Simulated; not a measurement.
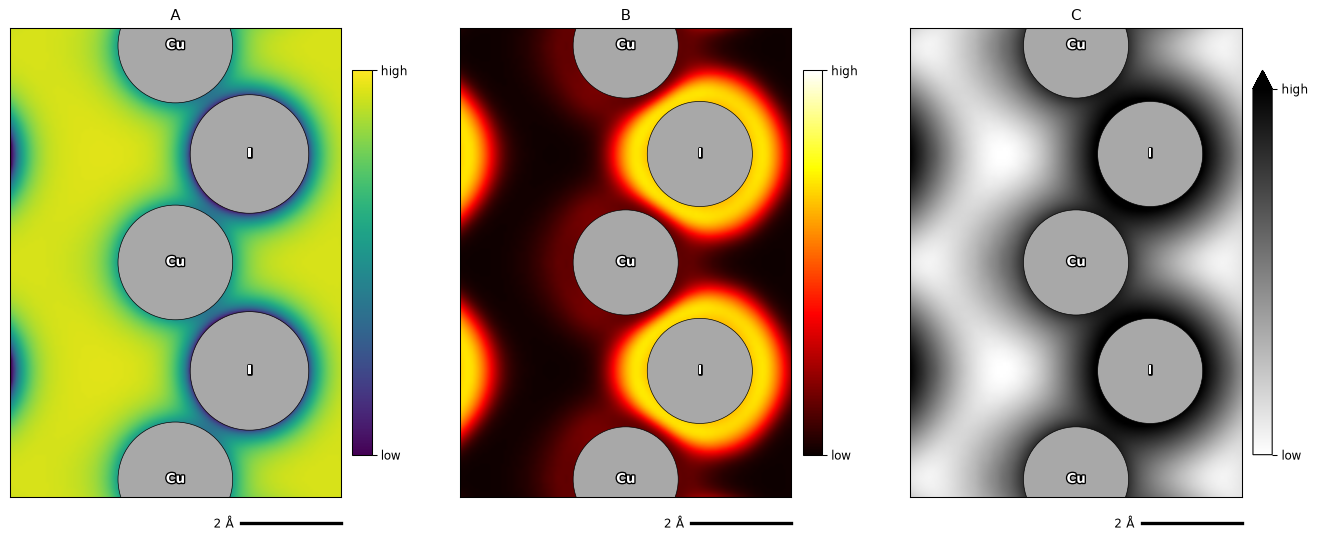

CuI: 3 fields on the (011̄) plane of the conventional cell, with unlabelled colour scales. Grey discs cover the atomic cores.

Space group F222; changed on purpose from its base cell (strain +0.0225 x Voigt [1, -1, 0, 0, 0, 0], atoms carried along); computed without spin polarisation.

All numbers below come from DFT r2SCAN, scalar-relativistic, plane waves, PAW.

```
CELL_PARAMETERS angstrom
0.00000 -5.92658 0.00000
0.00000 0.00000 6.06300
-6.19942 0.00000 0.00000
ATOMIC_POSITIONS crystal
Cu 0.75000 0.25000 0.25000
Cu 0.25000 0.25000 0.75000
Cu 0.75000 0.75000 0.75000
Cu 0.25000 0.75000 0.25000
I 0.50000 0.00000 0.50000
I 0.00000 0.00000 0.00000
I 0.50000 0.50000 0.00000
I 0.00000 0.50000 0.50000
```

> The panels show electron localisation function, electrostatic potential energy of an electron and valence pseudo-density in some order. Assign them.

Panel A: electrostatic potential energy of an electron (low next to the atoms, rising into the space between them). Panel B: electron localisation function. Panel C: valence pseudo-density. From the grid: Cu–I (2.63 Å): ρ is about 0.41 e/Å³ halfway, with its minimum of 0.36 e/Å³ about 1.1 Å from Cu; the ELF is about 0.55 at the midpoint.

The r2SCAN single point behind this (2 atoms in its input) needed 25 s (wall time) on one thread of virtual AMD Turin (Zen 5), with a peak memory of 0.58 GiB. Command: `dft run input.yaml --threads 1 --pin off --max-ram 2560MiB --backend cpu --events-out ev --progress --plain --runs-dir out`. The host was shared with other jobs. The program was a development build.
